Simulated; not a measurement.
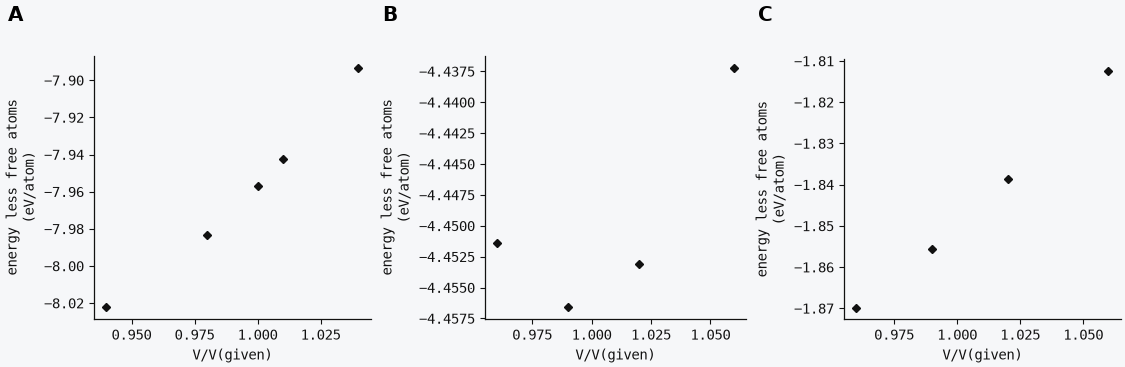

Each panel shows the energy less free atoms against V/V(given) for one of these solids: Sn, Fd-3m (No. 227), 34.2 Å³/atom; Sr, P6_3/mmc (No. 194), 56.7 Å³/atom; Zr, Im-3m (No. 229), 23.7 Å³/atom.

Method: periodic Kohn-Sham DFT of a crystal at fixed atoms, scaled to the stated factor times the given cell; pressure positive in compression, energy less spherical unpolarised free atoms. Level: LDA.

Match the panels to the solids.

A is Zr (energy less free atoms from −8.0223 eV/atom to −7.8932 eV/atom); B is Sn (energy less free atoms from −4.4566 eV/atom to −4.4372 eV/atom); C is Sr (energy less free atoms from −1.8698 eV/atom to −1.8125 eV/atom).

For Sr, limits of the calculation: the volumes run don't bracket the minimum of the energy, so any equilibrium value is extrapolated; shape and atomic fractions are frozen while scaling, which makes layered, chain and framework solids too stiff.

For Zr, limits of the calculation: the volumes run don't bracket the minimum of the energy, so any equilibrium value is extrapolated.

Cost: 13 timed runs behind this took 5.2 to 24 s of wall time each (median 8.5 s), on one thread of various Arm Neoverse and Intel Xeon processors. Launch command: `dft run input.yaml --threads 1 --pin off --max-ram 3072MiB --backend cpu --events-out ev --progress --plain --runs-dir out`. The hosts were shared, and the program was a development build.
